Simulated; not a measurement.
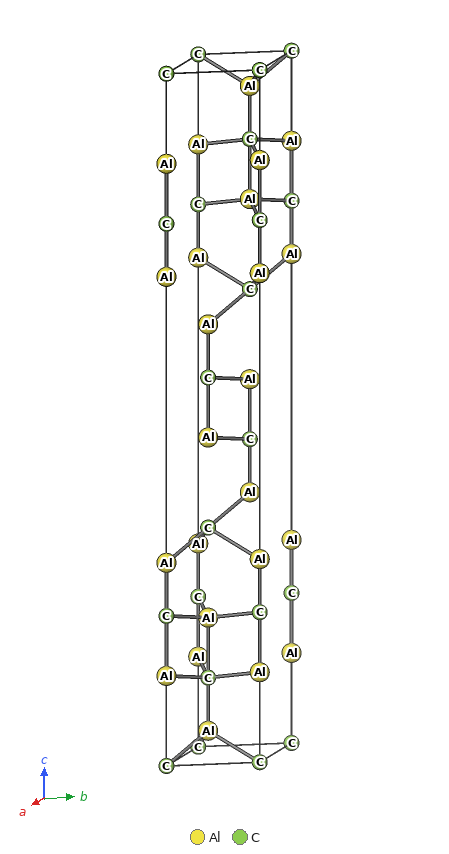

We look at a ball-and-stick model of the crystal slightly off an axis. Thin lines show the conventional unit cell, with boundary atoms drawn in all their periodic places.

Al4C3, space group R-3m (No. 166), a = 3.337 Å, b = 3.337 Å, c = 24.947 Å, α = 90.00°, β = 90.00°, γ = 120.00°. The initial geometry was a structure listed in the Materials Project. Earlier steps of the study may have refined or changed the cell and positions. It was the input of a calculation with the program.

This one geometry was computed with an electronic-structure code (DFT, plane waves, PAW) at four levels of theory: r2SCAN, PBE0, PBE and HSE06. It was relaxed beforehand with r2SCAN.

Which level gives the highest pressure at this volume, and what does that say about its equilibrium volume?

Highest: PBE (2.9 GPa), which points to the largest equilibrium volume. Lowest, with the smallest volume: PBE0 (-0.8 GPa) and HSE06 (-0.6 GPa). Levels within 0.5 GPa of each other can't be told apart.

How does the band gap change with the level of theory?

PBE: a gap of 1.34 eV, indirect; r2SCAN: a gap of 1.70 eV, indirect; HSE06: a gap of 2.16 eV, indirect; PBE0: a gap of 2.86 eV, indirect.

Collect the results in a table.

| level | cutoff (eV) | k-mesh of the run's cell | gap (eV) | pressure (GPa) |
| --- | --- | --- | --- | --- |
| r2SCAN | 500 | 8×8×8 | 1.70 | 0.0 |
| PBE0 | 420 | 6×6×6 | 2.86 | -0.8 |
| PBE | 420 | 8×8×8 | 1.34 | 2.9 |
| HSE06 | 420 | 6×6×6 | 2.16 | -0.6 |

Gaps are taken on the k-mesh or band path of each run.

Wall time of the runs with 7 atoms in the input: PBE band structure, 2.5 s; r2SCAN single point, 4.8 s; PBE0 single point, 1.7 min; HSE06 single point, 1.8 min. They ran on 4 threads of Arm Neoverse V1. Launch command: `dft run input.yaml --threads 4 --pin off --max-ram 5529MiB --backend cpu --events-out ev --progress --plain --runs-dir out`. This isn't a like-for-like benchmark. The hosts were shared, so the times are rough. The program was a development build.
